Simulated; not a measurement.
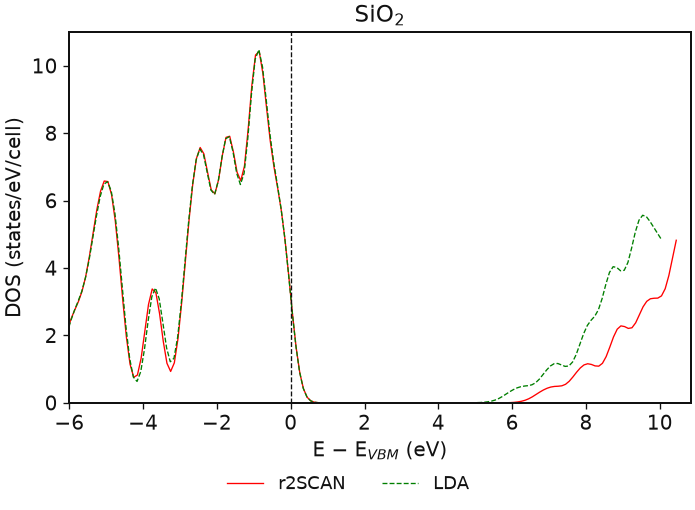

Total densities of states of SiO2, space group R32 (No. 155), 9 atoms in the primitive cell (a = 7.951 Å, c = 7.850 Å (hexagonal axes)), by two methods on the same cell. The DOS curves are built from the levels of the k mesh with Gaussians 0.55 eV wide, which also blur the band edges; ripples of that width can come from the mesh. Each is counted from its own valence-band top.

> How do the methods compare?

r2SCAN gives a gap of 6.36 eV and LDA gives a gap of 5.54 eV.

Settings. r2SCAN: built-in PAW, no spin polarisation, no spin-orbit coupling, 5×5×5 k mesh, 500 eV cutoff, Fermi-Dirac smearing of 0.05 eV. LDA: built-in PAW, no spin polarisation, no spin-orbit coupling, 5×5×5 k mesh, 420 eV cutoff, Fermi-Dirac smearing of 0.05 eV.

Gaps are the smallest over all k points computed. The PAW data sets were made with another functional. LDA, GGA and most meta-GGA functionals understate gaps. The usual form of SiO2 is α-quartz.

Wall times with 9 atoms in the input: LDA band structure, 19 s on 4 threads of Intel Xeon at 2.7 GHz; r2SCAN band structure, 42 s on 4 threads of Arm Neoverse N1. This isn't a like-for-like benchmark. The hosts were shared, and the program was a development build.
